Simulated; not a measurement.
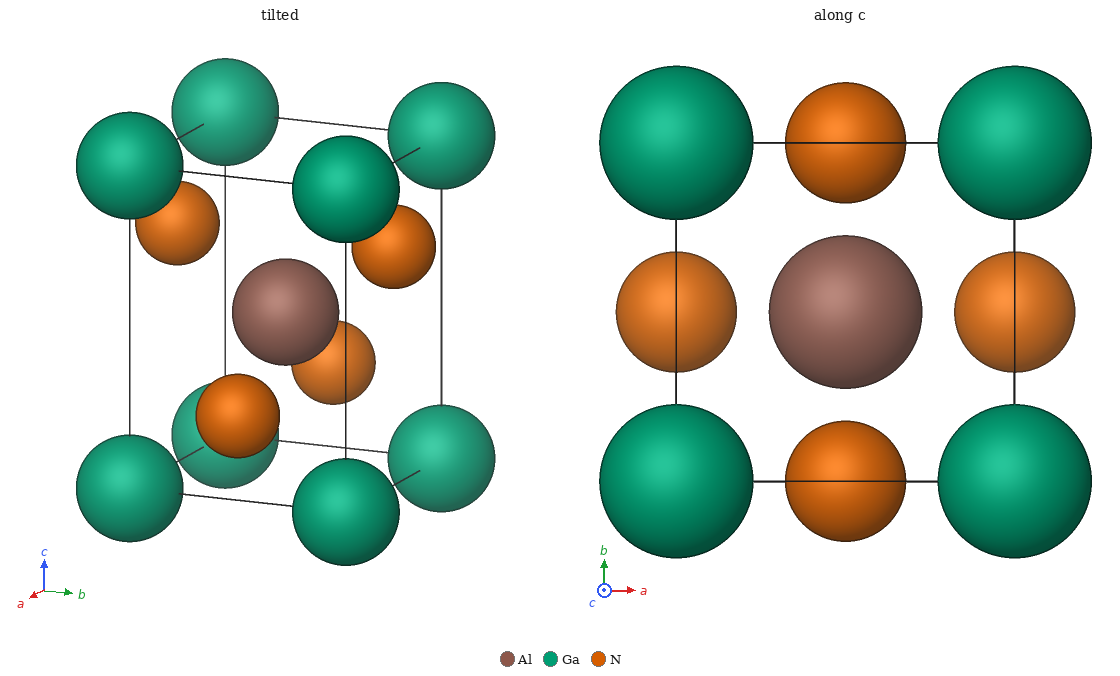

The crystal in a spheres-only representation, seen slightly off an axis and along the c axis. Thin lines show the conventional unit cell, with boundary atoms drawn in all their periodic places.

The lattice constants are a = 3.14 Å, b = 3.14 Å, c = 4.42 Å, α = 90.00°, β = 90.00°, γ = 90.00°.

Q: Count the atoms and give the formula.

A: AlGaN2. The cell holds 1 Al, 1 Ga, 2 N, counting shared atoms by their share.

Q: Space group?

A: P-4m2 (No. 115), with Al on 1c, Ga on 1a and N on 2g.

The cell started as a structure listed in the Materials Project. This is the structure after a relaxation with DFT r2SCAN, scalar-relativistic, plane waves, PAW.

Timing: a run of the r2SCAN cell relaxation behind this (4 atoms in its input) took 44 s on one thread of Arm Neoverse V2, with a peak memory of 0.46 GiB. The host was shared, so the time is rough. The program was a development build.
